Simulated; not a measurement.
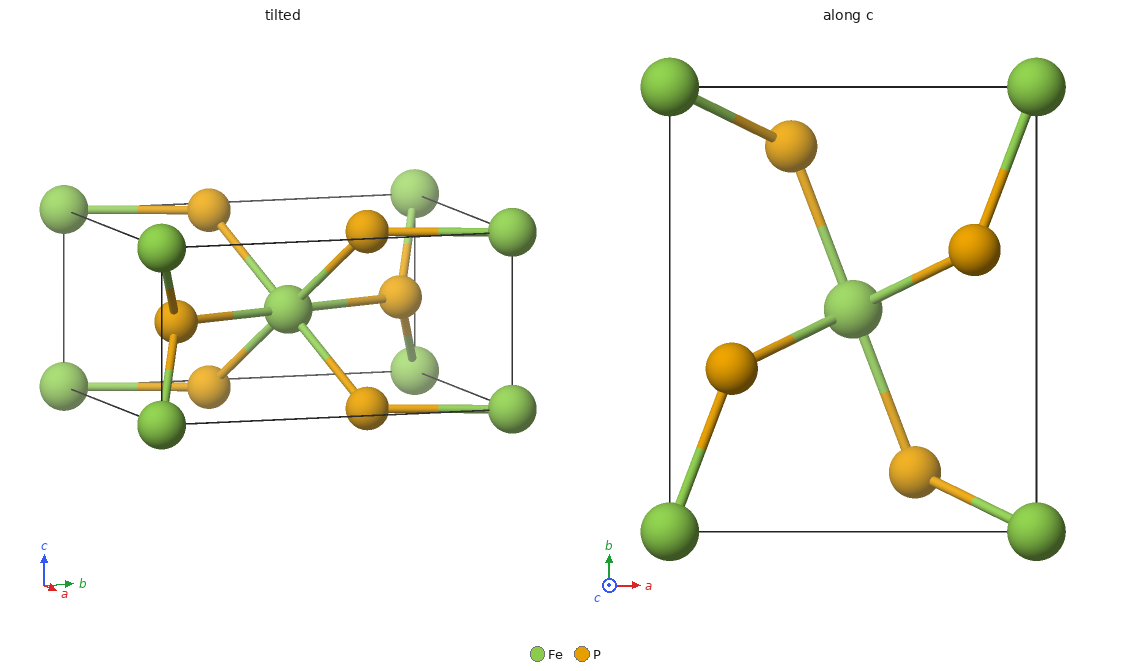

The image is a ball-and-stick drawing of a crystal, viewed slightly off an axis and along the c axis. Thin lines show the conventional unit cell, with boundary atoms drawn in all their periodic places.

FeP₂, space group Pnnm (No. 58), a = 4.645 Å, b = 5.633 Å, c = 2.717 Å, α = 90.00°, β = 90.00°, γ = 90.00°. Starting structure: a structure listed in the Materials Project. The cell was then strained or its atoms displaced on purpose. A calculation with the program used it as input.

This one geometry was computed with an electronic-structure code (DFT, plane waves, PAW) at three levels of theory: r2SCAN, HSE06 and PBE. It was relaxed with r2SCAN and then strained.

### Which level gives the highest pressure at this volume, and what does that say about its equilibrium volume?

Highest: PBE (16.9 GPa), which points to the largest equilibrium volume. Lowest, with the smallest volume: HSE06 (10.3 GPa). Levels within 0.5 GPa of each other can't be told apart.

### How does the band gap change with the level of theory?

PBE: a gap of 0.37 eV, indirect; r2SCAN: a gap of 0.61 eV, indirect; HSE06: a gap of 1.32 eV, indirect.

### Collect the results in a table.

| level | cutoff (eV) | k-mesh of the run's cell | gap (eV) | pressure (GPa) |
| --- | --- | --- | --- | --- |
| r2SCAN | 500 | 6×4×10 | 0.61 | 14.8 |
| HSE06 | 420 | 4×4×6 | 1.32 | 10.3 |
| PBE | 420 | 6×4×10 | 0.37 | 16.9 |

Gaps are taken on the k-mesh, the band path or extra points of each run.

Wall times with 6 atoms in the input: PBE single point, 3.1 s; r2SCAN single point, 7.4 s; HSE06 single point, 99 s. They ran on 4 threads of Arm Neoverse V2. Launch command: `dft run input.yaml --threads 4 --pin off --max-ram 4608MiB --backend cpu --events-out ev --progress --plain --runs-dir out`. Each time covers all that its run computed. The hosts were shared with other jobs. The program was a development build.
